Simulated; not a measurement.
Al3Ru2: several calculations on one system

Part 1: Relaxation

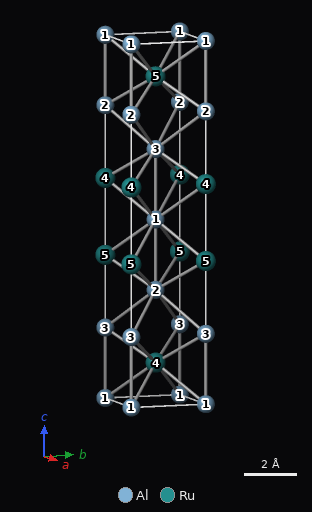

Solid Al3Ru2 (set up in I4/mmm), before the relaxation. Style: ball-and-stick. Shown: the conventional cell (2 times the calculation's cell), slightly off an axis. Lengths and directions refer to the drawn axes.

Theory: DFT PBE, scalar-relativistic, plane waves, PAW.

Input file:
```yaml
crystal:
  lattice:
    - [-1.538900875, 1.538900875, 7.14310203]
    - [1.538900875, -1.538900875, 7.14310203]
    - [1.538900875, 1.538900875, -7.14310203]
  atoms:
    - { symbol: Al, position: [0.0, 0.0, 0.0] }
    - { symbol: Al, position: [0.80618462, 0.80618462, 0.0] }
    - { symbol: Al, position: [0.19381538, 0.19381538, 0.0] }
    - { symbol: Ru, position: [0.60586857, 0.60586857, 0.0] }
    - { symbol: Ru, position: [0.39413143, 0.39413143, 0.0] }
basis:
  ecutwfc: 420
kpoints:
  mp_grid: { grid: [16, 16, 16] }
hamiltonian:
  xc: pbe
scf:
  occupations: { method: gaussian, width: 0.1 }
output:
  forces: true
  stress: true
  eigenvalues: true
relax:
  adjacent_minimum: "off"
  f_tol: 0.005
  max_steps: 80
  cell: { stress_tol: 0.05 }
```

Launched with:
```bash
dft run input.yaml --threads 1 --pin off --max-ram 2560MiB --backend cpu --events-out ev --progress --plain --runs-dir out
```

Q: What does the optimiser find from here?

A: After 3 accepted moves (4 points after the start) the energy has fallen by 3.5 meV per atom. Largest force component: 0.082 eV/Å at the start, 0.0047 eV/Å at the end. The pressure goes from 3.97 to 0.01 GPa. The SCF was repeated once at an unchanged geometry on a basis and grid sized afresh for the cell, which shifted the energy by 0.1 meV per atom at most. No atom moves by more than 0.005 Å relative to the cell. Cell: a = b 3.078 → 3.102 Å (+0.8 %), c 14.286 → 14.360 Å (+0.5 %). Volume +2.1 %. Among the contacts that change: Al1–Ru4 2.650 → 2.669 Å, Al2–Ru5 2.513 → 2.530 Å, Al2–Al3 2.704 → 2.721 Å, Al1–Al2 2.769 → 2.784 Å. The space group stays I4/mmm (No. 139).

Part 2: Relaxation

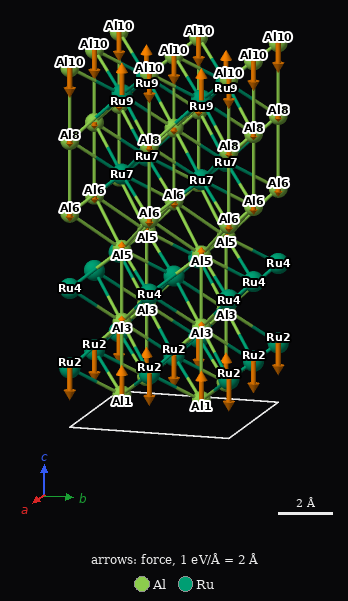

Starting geometry of a slab of composition Al3Ru2 (cut from the I4/mmm phase) with the computed forces as orange arrows. A ball-and-stick model of the 2 × 2 repeat of the cell, outlined in the plane, without the vacuum, seen slightly off an axis.

Case: (0 0 1) slab, atoms relaxed. The slab is the (0 0 1) face of Al3Ru2.

The calculation used an electronic-structure code, DFT PBE, scalar-relativistic, plane waves, PAW. Set-up: plane-wave cutoff 420 eV; k-point mesh 11 × 11 × 1; occupations gaussian; smearing width 0.1 eV; no spin polarisation; dipole correction; atoms relaxed in a fixed cell; force threshold 0.02 eV/Å; at most 60 steps.

### Is this structure relaxed? If not, where do the atoms go?

It isn't relaxed: the largest force vector, on Ru atoms, is 0.62 eV/Å. The final displacements follow the starting forces only in part (cosine between the two patterns 0.75). Over 3 geometry steps the energy falls by 57.0 meV per cell of the calculation. The largest force component goes from 0.62 to 0.0042 eV/Å. The largest moves relative to the layer's centre, 0.074 Å, are those of Al1 and Al10. Al10 goes along the normal (−c). Largest moves by element: Al 0.074 Å, Ru 0.010 Å. The lattice vectors keep their values. Near-neighbour distances that change, for instance: Al1–Ru2 2.530 → 2.489 Å, Al1–Al3 2.784 → 2.743 Å, Al8–Ru9 2.669 → 2.695 Å, Al5–Al6 2.721 → 2.700 Å. Among the angles between lasting bonds that change: Ru2–Al1–Ru2 120.2° → 123.5°. Cost: 3 min on 1 thread of AMD EPYC 7R43 64-Core Processor (Zen 3), with other jobs on the host, peak memory 0.59 GiB.

Part 3: A change

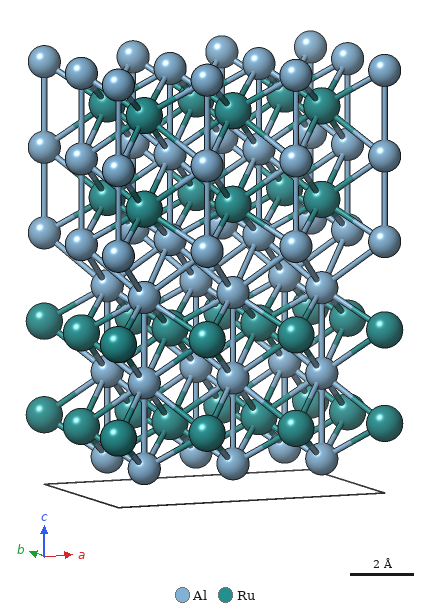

This is a (0 0 1) slab of Al3Ru2 as cut from the relaxed bulk. Style: ball-and-stick. Shown: the 3 × 2 repeat of the cell, outlined in the plane, without the vacuum, slightly off an axis.

These are results of DFT PBE, scalar-relativistic, plane waves, PAW, not measurements. Settings: plane-wave cutoff 420 eV; occupations gaussian; smearing width 0.1 eV; no spin polarisation. The k-mesh is chosen for each cell (11×11×5, 11×11×1).

Change: The atoms of the slab are relaxed at the bulk's in-plane cell.

**What does the calculation give for the changed structure?**

The surface energy (mean of the two faces) falls from 1.31 to 1.26 J/m². The top spacing, between the Al and Ru planes, goes from 1.26 to 1.18 Å (−6.7 %), the bottom one (Al to Ru) from 1.26 to 1.18 Å (−6.7 %). The cell stays as it was. The largest moves relative to the layer's centre, 0.074 Å, are those of Al atoms. Largest moves by element: Al 0.074 Å, Ru 0.010 Å. Among the bonded contacts that change: Al–Ru 2.530 → 2.489 to 2.536 Å, Al–Al 2.784 → 2.743 to 2.769 Å, Al–Ru 2.669 → 2.655 to 2.695 Å, Al–Al 2.721 → 2.700 Å.
